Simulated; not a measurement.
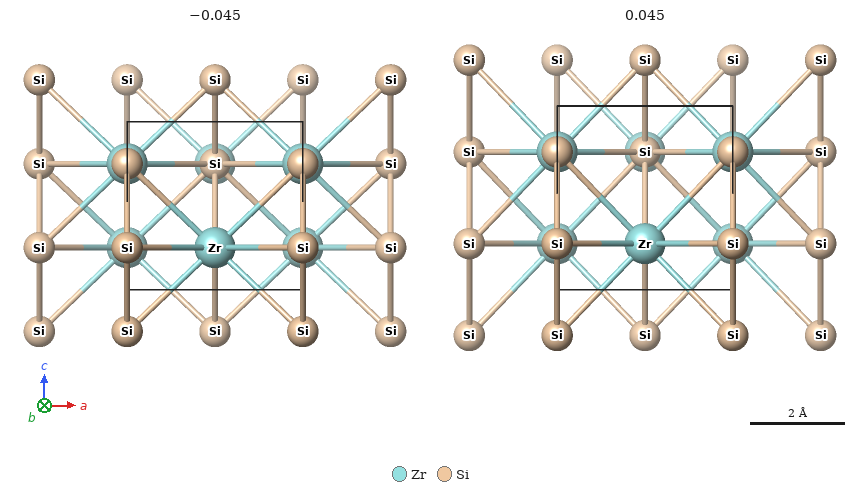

Crystalline ZrSi (set up in Cmcm), under strain along c alone (the other axes held, atoms relaxed), with energies (extrapolated to zero smearing) counted from the relaxed crystal, which is the row at zero. The picture shows the first and the last member. The picture is a ball-and-stick view of the cell of the calculation, seen along the b axis.

Computed with an electronic-structure code: DFT PBE, scalar-relativistic, plane waves, PAW. Settings: plane-wave cutoff 420 eV; k-point mesh 10 × 4 × 10; occupations gaussian; smearing width 0.1 eV; no spin polarisation; atoms relaxed in a fixed cell; force threshold 0.008 eV/Å.

| strain | energy (meV/atom) | a (Å) | b (Å) | c (Å) |
| --- | --- | --- | --- | --- |
| −0.045 | 30.08 | 3.772 | 9.961 | 3.600 |
| −0.03 | ? | ? | ? | ? |
| −0.015 | 2.87 | 3.772 | 9.961 | 3.714 |
| 0.0 | 0.00 | 3.772 | 9.961 | 3.770 |
| 0.015 | 3.14 | 3.772 | 9.961 | 3.827 |
| 0.03 | 11.68 | 3.772 | 9.961 | 3.883 |
| 0.045 | 25.01 | 3.772 | 9.961 | 3.940 |

**One row is withheld. What does the calculation give there?**

A parabola through three neighbouring rows (−0.045, −0.015, 0.0) gives, with Lagrange weights, (0.3333)(30.08) + (1.0000)(2.87) + (−0.3333)(0.00) = 12.90 meV/atom. The calculation gives 12.63 meV/atom (a = 3.772 Å, b = 9.961 Å, c = 3.657 Å). The estimate is 0.27 meV/atom too high. From the first member to the last: Zr–Zr 3.327 → 3.448 Å, Si–Si 2.394 → 2.510 Å, Si–Zr 2.691 → 2.805 Å.

The whole series:

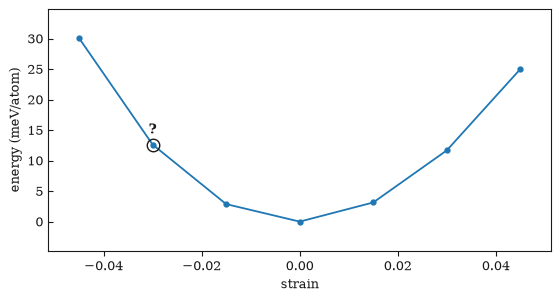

Wall time of the runs with 8 atoms in the input, where recorded: PBE single point, 28 s; PBE relaxation (6 runs), 91 to 96 s each. They ran on one thread of Arm Neoverse V2. Launch command: `dft run input.yaml --threads 1 --pin off --max-ram 2560MiB --backend cpu --events-out ev --progress --plain --runs-dir out`. The times give a sense of scale, and aren't a controlled comparison. The hosts were shared, and the program was a development build.
